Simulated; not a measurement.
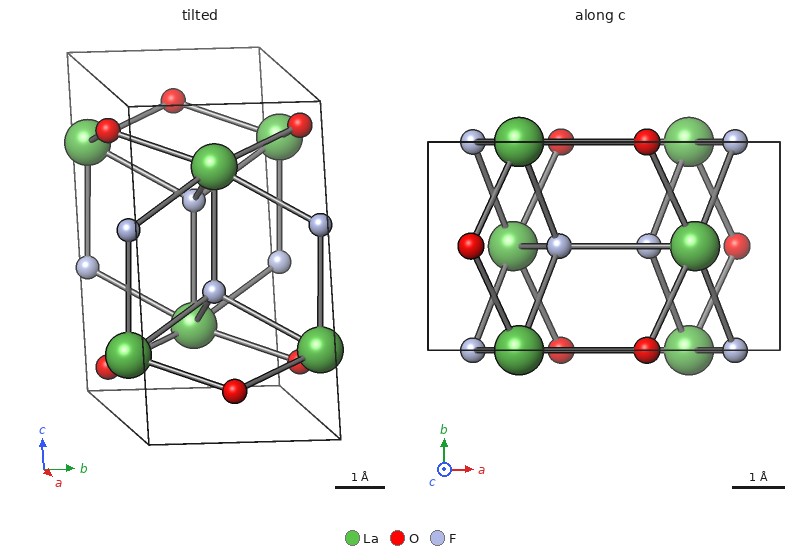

Structure drawing (ball-and-stick), viewed slightly off an axis and along the c axis. The lines enclose the conventional unit cell; boundary atoms appear with their images.

LaOF, space group C2/m (No. 12), a = 7.272 Å, b = 4.050 Å, c = 7.161 Å, α = 90.00°, β = 109.79°, γ = 90.00°. It goes back to a structure based on an entry of the Crystallography Open Database. The cell was then strained or its atoms displaced on purpose. The program was used for an electronic-structure calculation on it.

This one geometry was computed with an electronic-structure code (DFT, plane waves, PAW) at three levels of theory: r2SCAN, HSE06 and PBE. It was relaxed with r2SCAN and then strained.

**Which level gives the highest pressure at this volume, and what does that say about its equilibrium volume?**

Highest: PBE (-2.2 GPa), which points to the largest equilibrium volume. Lowest, with the smallest volume: r2SCAN (-3.9 GPa) and HSE06 (-4.4 GPa). Levels within 0.5 GPa of each other can't be told apart.

**How does the band gap change with the level of theory?**

PBE: a gap of 4.20 eV, indirect, though the smallest direct gap is only 10 meV larger; r2SCAN: a gap of 4.62 eV, indirect, though the smallest direct gap is only 10 meV larger; HSE06: a gap of 5.81 eV, indirect, though the smallest direct gap is only 9 meV larger.

**Collect the results in a table.**

| level | cutoff (eV) | k-mesh of the run's cell | gap (eV) | pressure (GPa) |
| --- | --- | --- | --- | --- |
| r2SCAN | 500 | 8×8×8 | 4.62 | -3.9 |
| HSE06 | 420 | 4×4×4 | 5.81 | -4.4 |
| PBE | 420 | 8×8×8 | 4.20 | -2.2 |

Gaps are taken on the k-mesh, the band path or extra points of each run.

Wall times with 6 atoms in the input: PBE single point, 9 s; r2SCAN single point, 28 s; HSE06 single point, 2.4 min. They ran on 4 threads of Arm Neoverse V1. Launch command: `dft run input.yaml --threads 4 --pin off --max-ram 4608MiB --backend cpu --events-out ev --progress --plain --runs-dir out`. Each time covers all that its run computed. The hosts were shared with other jobs. The program was a development build.
